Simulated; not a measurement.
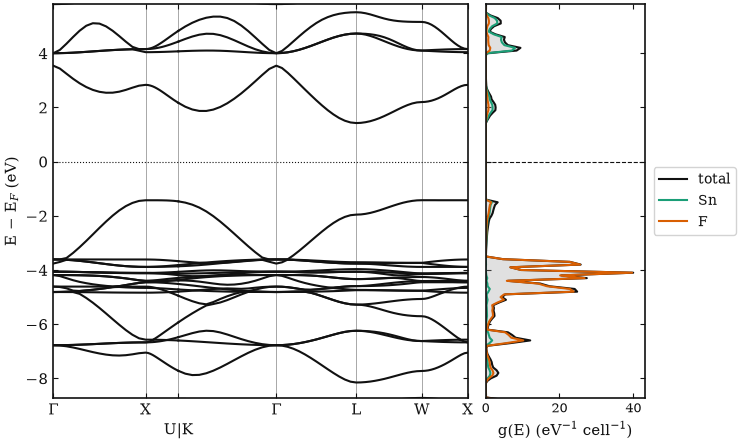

Band structure and density of states. Energies are counted from the Fermi level. The partial curves are projected on Löwdin-orthogonalised atomic shells.

What lattice type does the k path imply?

A face-centred cubic lattice: the path Γ–X–U|K–Γ–L–W–X runs through the special points of its Brillouin zone.

Calculation on SnF₃, space group Fm-3m (No. 225), 8 atoms in the cell.

Level of theory: DFT PBE, scalar-relativistic, plane waves, PAW, no spin polarisation, 6×6×6 k mesh, Gaussian smearing of 0.02 eV.

What does the band structure say about the gap?

A semiconductor. The gap along this path is 2.85 eV and indirect, from the valence-band top at W to the conduction-band bottom at L; the smallest direct gap is 3.38 eV, at L.

How much do the top valence band and the lowest conduction band disperse along the path?

The top valence band spans 2.2 eV and the lowest conduction band 2.1 eV.

Time and hardware: the PBE single point behind this (8 atoms in its input) took 76 s of wall time on one thread of AMD EPYC 7R43 (Zen 3), with a peak memory of 0.72 GiB. The host was shared, and the program was a development build.
